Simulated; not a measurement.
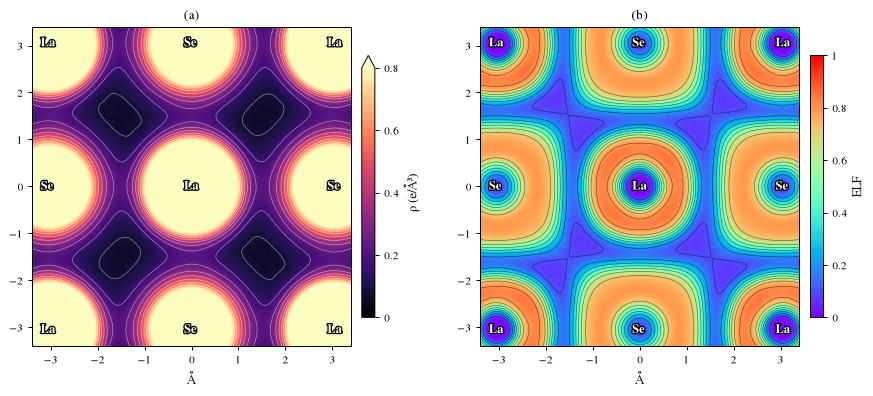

The picture shows: LaSe. (a) valence charge density (pseudo); (b) electron localisation function on the (010) plane of the conventional cell.

Space group Fm-3m; computed without spin polarisation.

Theory: DFT PBE, scalar-relativistic, plane waves, PAW.

The density is the valence pseudo-density of a PAW calculation; it isn't the true density close to the nuclei.

```yaml
crystal:
  lattice:
    - [6.10558, 0.00000, 0.00000]
    - [0.00000, 6.10558, 0.00000]
    - [0.00000, 0.00000, 6.10558]
  atoms:
    - { symbol: La, position: [0.00000, 0.00000, 0.00000] }
    - { symbol: La, position: [0.50000, 0.50000, 0.00000] }
    - { symbol: La, position: [0.50000, 0.00000, 0.50000] }
    - { symbol: La, position: [0.00000, 0.50000, 0.50000] }
    - { symbol: Se, position: [0.50000, 0.00000, 0.00000] }
    - { symbol: Se, position: [0.00000, 0.50000, 0.00000] }
    - { symbol: Se, position: [0.00000, 0.00000, 0.50000] }
    - { symbol: Se, position: [0.50000, 0.50000, 0.50000] }
```

Question: Interpret the plot.

Answer: The section cuts through La and Se sites.
La–Se (3.05 Å): the density is about 0.21 e/Å³ at the midpoint; the ELF is about 0.20 at the midpoint (no localised pair shows between them).
Between the atoms the lowest density in this plane is 0.06 e/Å³.
The features right at La lie inside the PAW spheres, where the map follows smoothed inner orbitals and isn't to be read closely.

Question: Metal or insulator at this level of theory?

Answer: It is metallic or semimetallic at this level of theory: no gap opens.

Time and hardware: the PBE cell relaxation behind this (2 atoms in its input) needed 21 s on one thread of Intel Xeon Platinum 8488C (Sapphire Rapids), with a peak memory of 0.46 GiB. Launch command: `dft run input.yaml --threads 1 --pin off --max-ram 2560MiB --backend cpu --events-out ev --progress --plain --runs-dir out`. The host was shared with other jobs. The program was a development build.
